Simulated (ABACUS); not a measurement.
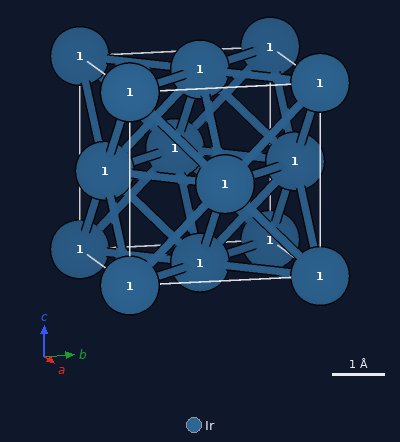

**Figure 1.** The structure as given in the input (ball-and-stick view of the cell 4 times as large as that of the calculation, set on its symmetry axes, seen slightly off an axis; atoms are numbered from 1 in the order of the input).

# Run report: Ir, band-structure run

- system: Ir (Fm-3m, 1 atom in the cell)
- method: Kohn-Sham DFT of a periodic cell, PW91, PseudoDojo NC SR 0.4.1 PBE standard, no spin polarisation (ABACUS 3.10.1)

The structure derives from an entry of the Crystallography Open Database. It belongs to a series of runs on one base structure; here: bands on the converged density.

## Input file
```
INPUT_PARAMETERS
suffix              Ir
calculation         nscf
basis_type          pw
pseudo_dir          ./
symmetry            -1
dft_functional      GGA_X_PW91+GGA_C_PW91
ecutwfc             68.0
pseudo_rcut         10
nspin               1
nbands              19
ks_solver           dav
smearing_method     fd
smearing_sigma      0.00367493
scf_thr             1e-08
scf_nmax            100
mixing_type         broyden
mixing_beta         0.7
init_chg            file
pw_diag_thr         1e-07
out_band            1
kpar                4
```

## File STRU
```
ATOMIC_SPECIES
Ir 192.2170 Ir.upf

LATTICE_CONSTANT
1.8897261246

LATTICE_VECTORS
0.0000000000 1.9156000000 1.9156000000
1.9156000000 0.0000000000 1.9156000000
1.9156000000 1.9156000000 0.0000000000

ATOMIC_POSITIONS
Direct

Ir
0.0
1
0.0000000000 0.0000000000 0.0000000000 1 1 1
```

## File KPT
```
K_POINTS
12
Line
0.00000000 0.00000000 0.00000000 10 // G
0.50000000 0.00000000 0.50000000 10 // X
0.50000000 0.25000000 0.75000000 10 // W
0.37500000 0.37500000 0.75000000 10 // K
0.00000000 0.00000000 0.00000000 10 // G
0.50000000 0.50000000 0.50000000 10 // L
0.62500000 0.25000000 0.62500000 10 // U
0.50000000 0.25000000 0.75000000 10 // W
0.50000000 0.50000000 0.50000000 10 // L
0.37500000 0.37500000 0.75000000 1 // K
0.62500000 0.25000000 0.62500000 10 // U
0.50000000 0.00000000 0.50000000 1 // X
```

Hardware: 4 threads of Intel Xeon @ 2.50GHz (Skylake/Cascade Lake), 16 GiB of memory available, shared host.

Command:
```bash
OMP_NUM_THREADS=1 mpirun -np 4 abacus > log
```

## Output
```
ABACUS v3.10.1

               Atomic-orbital Based Ab-initio Computation at UStc

 ------------------------------------------------------------------------------------

 READING GENERAL INFORMATION
                           global_out_dir = OUT.Ir/
                           global_in_card = INPUT
                               pseudo_dir = ./
                              orbital_dir =
                                    DSIZE = 4
                                    GSIZE = 1

 READING UNITCELL INFORMATION
                                    ntype = 1
                  lattice constant (Bohr) = 1.88973
              lattice constant (Angstrom) = 1

 READING ATOM TYPE 1
                               atom label = Ir
                      L=0, number of zeta = 1
                      L=1, number of zeta = 1
                      L=2, number of zeta = 1
             number of atom for this type = 1

                        TOTAL ATOM NUMBER = 1
DIRECT COORDINATES
    atom                   x                   y                   z     mag                  vx                  vy                  vz
taud_Ir1            0.0000000000        0.0000000000        0.0000000000  0.0000        0.0000000000        0.0000000000        0.0000000000

                          Volume (Bohr^3) = 94.8727
                             Volume (A^3) = 14.0587

 Lattice vectors: (Cartesian coordinate: in unit of a_0)
                   +0             +1.9156             +1.9156
              +1.9156                  +0             +1.9156
              +1.9156             +1.9156                  +0
 Reciprocal vectors: (Cartesian coordinate: in unit of 2 pi/a_0)
            -0.261015           +0.261015           +0.261015
            +0.261015           -0.261015           +0.261015
            +0.261015           +0.261015           -0.261015
 The esolver type has been set to : ksdft_pw

                PAO radial cut off (Bohr) = 10

 Read in pseudopotential file is Ir.upf
                     pseudopotential type = NC
          exchange-correlation functional = PBE
                 nonlocal core correction = 1
                        valence electrons = 17
                                     lmax = 3
                           number of zeta = 4
                     number of projectors = 8
                           L of projector = 0
                           L of projector = 0
                           L of projector = 1
                           L of projector = 1
                           L of projector = 2
                           L of projector = 2
                           L of projector = 3
                           L of projector = 3
 XC functional updated to : GGA_X_PW91+GGA_C_PW91
          exchange-correlation functional = GGA_X_PW91+GGA_C_PW91
     initial pseudo atomic orbital number = 10

 SETUP THE ELECTRONS NUMBER
            electron number of element Ir = 17
      total electron number of element Ir = 17
            AUTOSET number of electrons:  = 17
                           occupied bands = 9
                                   NBANDS = 19
                                   NLOCAL = 9

%%%%%%%%%%%%%%%%%%%%%%%%%%%%%%%%%%%%%%%%%%%%%%%%%%%%%%%%%%%%%%%%%%%%%%%%%%%%%%%%%%%%%%%%%%%%%%%%%%%%%%%%%%
 Warning: the number of valence electrons in pseudopotential > 9 for Ir: [Xe] 4f14 5d7 6s2
 Pseudopotentials with additional electrons can yield (more) accurate outcomes, but may be less efficient.
 If you're confident that your chosen pseudopotential is appropriate, you can safely ignore this warning.
%%%%%%%%%%%%%%%%%%%%%%%%%%%%%%%%%%%%%%%%%%%%%%%%%%%%%%%%%%%%%%%%%%%%%%%%%%%%%%%%%%%%%%%%%%%%%%%%%%%%%%%%%%

 SETUP THE PLANE WAVE BASIS
 energy cutoff for charge/potential (unit:Ry) = 272
            fft grid for charge/potential = [ 27, 27, 27 ]
                        fft grid division = [ 1, 1, 1 ]
        big fft grid for charge/potential = [ 27, 27, 27 ]
                                     nbxx = 19683
                                     nrxx = 19683

 SETUP PLANE WAVES FOR CHARGE/POTENTIAL
                    number of plane waves = 7239
                         number of sticks = 499

 PARALLEL PW FOR CHARGE/POTENTIAL
     PROC   COLUMNS(POT)             PW
        1            499           7239
 --------------- sum -------------------
        1            499           7239
                            number of |g| = 123
                                  max |g| = 24.5263
                                  min |g| = 0

----------- Double Check Mixing Parameters Begin ------------
mixing_type: broyden
mixing_beta: 0.7
mixing_gg0: 1
mixing_gg0_min: 0.1
mixing_ndim: 8
----------- Double Check Mixing Parameters End ------------

 SETUP K-POINTS
                                    nspin = 1
                                   nkstot = 102
K-POINTS DIRECT COORDINATES
 KPOINTS    DIRECT_X    DIRECT_Y    DIRECT_Z  WEIGHT
       1  0.00000000  0.00000000  0.00000000  1.0000
       2  0.05000000  0.00000000  0.05000000  1.0000
       3  0.10000000  0.00000000  0.10000000  1.0000
       4  0.15000000  0.00000000  0.15000000  1.0000
       5  0.20000000  0.00000000  0.20000000  1.0000
       6  0.25000000  0.00000000  0.25000000  1.0000
       7  0.30000000  0.00000000  0.30000000  1.0000
       8  0.35000000  0.00000000  0.35000000  1.0000
       9  0.40000000  0.00000000  0.40000000  1.0000
      10  0.45000000  0.00000000  0.45000000  1.0000
      11  0.50000000  0.00000000  0.50000000  1.0000
      12  0.50000000  0.02500000  0.52500000  1.0000
      13  0.50000000  0.05000000  0.55000000  1.0000
      14  0.50000000  0.07500000  0.57500000  1.0000
      15  0.50000000  0.10000000  0.60000000  1.0000
      16  0.50000000  0.12500000  0.62500000  1.0000
      17  0.50000000  0.15000000  0.65000000  1.0000
      18  0.50000000  0.17500000  0.67500000  1.0000
      19  0.50000000  0.20000000  0.70000000  1.0000
      20  0.50000000  0.22500000  0.72500000  1.0000
      21  0.50000000  0.25000000  0.75000000  1.0000
      22  0.48750000  0.26250000  0.75000000  1.0000
      23  0.47500000  0.27500000  0.75000000  1.0000
      24  0.46250000  0.28750000  0.75000000  1.0000
      25  0.45000000  0.30000000  0.75000000  1.0000
      26  0.43750000  0.31250000  0.75000000  1.0000
      27  0.42500000  0.32500000  0.75000000  1.0000
      28  0.41250000  0.33750000  0.75000000  1.0000
      29  0.40000000  0.35000000  0.75000000  1.0000
      30  0.38750000  0.36250000  0.75000000  1.0000
[... 72 further k points ...]

           k-point number in this process = 26
       minimum distributed K point number = 25

[... K-POINTS CARTESIAN COORDINATES: 26 rows ...]

[... K-POINTS DIRECT COORDINATES: 26 rows ...]

 SETUP PLANE WAVES FOR WAVE FUNCTIONS
     energy cutoff for wavefunc (unit:Ry) = 68
              fft grid for wave functions = [ 27, 27, 27 ]
                    number of plane waves = 1243
                         number of sticks = 151

 PARALLEL PW FOR WAVE FUNCTIONS
     PROC   COLUMNS(POT)             PW
        1            151           1243
 --------------- sum -------------------
        1            151           1243

 SETUP NONLOCAL PSEUDOPOTENTIALS IN PLANE WAVE BASIS
 Ir non-local projectors:
 projector 1 L=0
 projector 2 L=0
 projector 3 L=1
 projector 4 L=1
 projector 5 L=2
 projector 6 L=2
 projector 7 L=3
 projector 8 L=3
      TOTAL NUMBER OF NONLOCAL PROJECTORS = 32

 Init Non-Local PseudoPotential table :
 Init Non-Local-Pseudopotential done.

                                     npwx = 934

 Make real space PAO into reciprocal space.
       max mesh points in Pseudopotential = 1001
     dq(describe PAO in reciprocal space) = 0.01
                                    max q = 994

 number of pseudo atomic orbitals for Ir is 4
WARNING: norm of atomic wavefunction # 4 of atomic type Ir is 0.999964, renormalized

 -------------------------------------------
 NONSELF-CONSISTENT
 -------------------------------------------
                                 init_chg = file
 try to read charge from file
 Read in the charge density: OUT.Ir//Ir-CHARGE-DENSITY.restart

 PW ALGORITHM --------------- ION=   1  ELEC=   1--------------------------------
 k(1/102) Iter steps (avg)=14 threshold=1e-07
 k(2/102) Iter steps (avg)=15 threshold=1e-07
 k(3/102) Iter steps (avg)=12 threshold=1e-07
 k(4/102) Iter steps (avg)=14 threshold=1e-07
 k(5/102) Iter steps (avg)=15 threshold=1e-07
 k(6/102) Iter steps (avg)=15 threshold=1e-07
 k(7/102) Iter steps (avg)=16 threshold=1e-07
 k(8/102) Iter steps (avg)=16 threshold=1e-07
 k(9/102) Iter steps (avg)=19 threshold=1e-07
 k(10/102) Iter steps (avg)=14 threshold=1e-07
 k(11/102) Iter steps (avg)=17 threshold=1e-07
 k(12/102) Iter steps (avg)=18 threshold=1e-07
 k(13/102) Iter steps (avg)=19 threshold=1e-07
 k(14/102) Iter steps (avg)=19 threshold=1e-07
 k(15/102) Iter steps (avg)=20 threshold=1e-07
 k(16/102) Iter steps (avg)=21 threshold=1e-07
 k(17/102) Iter steps (avg)=21 threshold=1e-07
 k(18/102) Iter steps (avg)=20 threshold=1e-07
 k(19/102) Iter steps (avg)=22 threshold=1e-07
 k(20/102) Iter steps (avg)=18 threshold=1e-07
 k(21/102) Iter steps (avg)=15 threshold=1e-07
 k(22/102) Iter steps (avg)=18 threshold=1e-07
 k(23/102) Iter steps (avg)=14 threshold=1e-07
 k(24/102) Iter steps (avg)=18 threshold=1e-07
 k(25/102) Iter steps (avg)=18 threshold=1e-07
 k(26/102) Iter steps (avg)=16 threshold=1e-07
[... levels at 26 k points of this process ...]

 Density error is 0.00000000000
                          Error Threshold = 1.00000000000e-07
----------------------------------------------------------
     Energy           Rydberg                 eV
----------------------------------------------------------
 E_KohnSham     -230.3932398327      -3134.6608424055
 E_KS(sigma->0) -230.3925801523      -3134.6518669930
 E_Harris       -230.3932398327      -3134.6608424055
 E_band         -5.7232847402        -77.8692837428
 E_one_elec     -32.4689162778       -441.7622692637
 E_Hartree      29.0192196590        394.8267388758
 E_xc           -43.9256474097       -597.6390931105
 E_Ewald        -183.0165764434      -2490.0682680822
 E_entropy(-TS) -0.0013193608        -0.0179508249
 E_descf        0.0000000000         0.0000000000
 E_exx          0.0000000000         0.0000000000
 E_Fermi        1.9640781887         26.7226546842
----------------------------------------------------------

 charge density convergence is achieved
 final etot is -3134.6608424 eV
 EFERMI = 26.722654684 eV

 STATE ENERGY(eV) AND OCCUPATIONS    NSPIN == 1
 1/26 kpoint (Cartesian) = 0.0000 0.0000 0.0000 (893 pws)
       1       -66.9615      0.0196078
       2       -23.3465      0.0196078
       3       -23.3465      0.0196078
       4       -23.3465      0.0196078
       5        14.9179      0.0196078
       6        22.1479      0.0196078
       7        22.1479      0.0196078
       8        22.1479      0.0196078
       9        24.8693      0.0196078
      10        24.8693      0.0196078
      11        39.7394        0.00000
      12        45.2620        0.00000
      13        45.2620        0.00000
      14        45.2620        0.00000
      15        50.8887        0.00000
      16        60.0727        0.00000
      17        60.0727        0.00000
      18        60.0727        0.00000
      19        63.2391        0.00000

 2/26 kpoint (Cartesian) = 0.0000 0.026101 0.0000 (901 pws)
       1       -66.9593      0.0196078
       2       -23.3664      0.0196078
       3       -23.3539      0.0196078
       4       -23.3539      0.0196078
       5        15.0687      0.0196078
       6        22.0312      0.0196078
       7        22.2323      0.0196078
       8        22.2323      0.0196078
       9        24.7347      0.0196078
      10        24.9136      0.0196078
      11        40.0035        0.00000
      12        44.8768        0.00000
      13        45.3424        0.00000
      14        45.3424        0.00000
      15        51.7841        0.00000
      16        58.5179        0.00000
      17        58.5179        0.00000
      18        60.1246        0.00000
      19        61.8189        0.00000

 3/26 kpoint (Cartesian) = 0.0000 0.052203 0.0000 (901 pws)
       1       -66.9529      0.0196078
       2       -23.4239      0.0196078
       3       -23.3754      0.0196078
       4       -23.3754      0.0196078
       5        15.5100      0.0196078
       6        21.7069      0.0196078
       7        22.4838      0.0196078
       8        22.4838      0.0196078
       9        24.3596      0.0196078
      10        25.0438      0.0196078
      11        40.7654        0.00000
      12        44.2141        0.00000
      13        45.5320        0.00000
      14        45.5320        0.00000
      15        53.9438        0.00000
      16        56.1517        0.00000
      17        56.1517        0.00000
      18        58.9269        0.00000
      19        60.2799        0.00000

 4/26 kpoint (Cartesian) = 0.0000 0.078304 0.0000 (897 pws)
       1       -66.9430      0.0196078
       2       -23.5122      0.0196078
       3       -23.4087      0.0196078
       4       -23.4087      0.0196078
       5        16.2039      0.0196078
       6        21.2385      0.0196078
       7        22.8975      0.0196078
       8        22.8975      0.0196078
       9        23.8297      0.0196078
      10        25.2514      0.0196078
      11        41.9461        0.00000
      12        43.7628        0.00000
      13        45.6325        0.00000
      14        45.6325        0.00000
      15        54.1119        0.00000
      16        54.1119        0.00000
      17        55.5781        0.00000
      18        56.8715        0.00000
      19        60.5375        0.00000

 5/26 kpoint (Cartesian) = 0.0000 0.10441 0.0000 (889 pws)
       1       -66.9305      0.0196078
       2       -23.6214      0.0196078
       3       -23.4506      0.0196078
       4       -23.4506      0.0196078
       5        17.0652      0.0196078
       6        20.7004      0.0196078
       7        23.2957      0.0196078
       8        23.4641      0.0196078
       9        23.4641      0.0196078
      10        25.5220      0.0196078
      11        43.4428        0.00000
      12        43.6360        0.00000
      13        45.2342        0.00000
      14        45.2342        0.00000
      15        52.3127        0.00000
      16        52.9694        0.00000
      17        52.9694        0.00000
      18        60.0810        0.00000
      19        60.8972        0.00000

 6/26 kpoint (Cartesian) = 0.0000 0.13051 0.0000 (902 pws)
       1       -66.9167      0.0196078
       2       -23.7398      0.0196078
       3       -23.4968      0.0196078
       4       -23.4968      0.0196078
       5        17.9111      0.0196078
       6        20.1578      0.0196078
       7        23.0037      0.0196078
       8        24.1669      0.0196078
       9        24.1669      0.0196078
      10        25.8348      0.0196078
      11        43.7495        0.00000
      12        44.0515        0.00000
      13        44.0515        0.00000
      14        45.1421        0.00000
      15        49.1613        0.00000
      16        53.0761        0.00000
      17        53.0761        0.00000
      18        59.3329        0.00000
      19        61.3615        0.00000

[... levels at 20 further k points ...]

 --------------------------------------------
 !FINAL_ETOT_IS -3134.660842405512 eV
 --------------------------------------------

 Output bands in file: OUT.Ir/BANDS_1.dat
```

## Standard output
```
ABACUS v3.10.1

               Atomic-orbital Based Ab-initio Computation at UStc

 dft_functional readin is: GGA_X_PW91+GGA_C_PW91
 dft_functional in pseudopot file is: PBE
 Please make sure this is what you need

%%%%%%%%%%%%%%%%%%%%%%%%%%%%%%%%%%%%%%%%%%%%%%%%%%%%%%%%%%%%%%%%%%%%%%%%%%%%%%%%%%%%%%%%%%%%%%%%%%%%%%%%%
 Warning: the number of valence electrons in pseudopotential > 9 for Ir: [Xe] 4f14 5d7 6s2
 Pseudopotentials with additional electrons can yield (more) accurate outcomes, but may be less efficient.
 If you're confident that your chosen pseudopotential is appropriate, you can safely ignore this warning.
%%%%%%%%%%%%%%%%%%%%%%%%%%%%%%%%%%%%%%%%%%%%%%%%%%%%%%%%%%%%%%%%%%%%%%%%%%%%%%%%%%%%%%%%%%%%%%%%%%%%%%%%%

 UNIFORM GRID DIM        : 27 * 27 * 27
 UNIFORM GRID DIM(BIG)   : 27 * 27 * 27
func,idGGA_X_PW91 109
func,idGGA_C_PW91 134
 ---------------------------------------------------------
 ---------------------------------------------------------
 SPIN    KPOINTS         PROCESSORS  THREADS
 1       102             4           4
 ---------------------------------------------------------
 Use plane wave basis
 ---------------------------------------------------------
 ELEMENT NATOM       XC
 Ir      1
 ---------------------------------------------------------
 Initial plane wave basis and FFT box
 ---------------------------------------------------------
 -------------------------------------------
 NONSELF-CONSISTENT :
 -------------------------------------------
 START CHARGE      : file
 ITER       ETOT/eV          EDIFF/eV         DRHO     TIME/s
 DA1     -3.13466084e+03   0.00000000e+00   0.0000e+00   2.98
```

## Summary

- outcome: converged
- space group (tolerance 0.01 Å): Fm-3m (225)
- electrons treated: 17
- Fermi energy of the self-consistent step: 26.145 eV
- wall time: 3.4 s (CPU time 13 s)
- peak memory: 0.36 GiB

Spin–orbit coupling is left out, which matters for Ir.
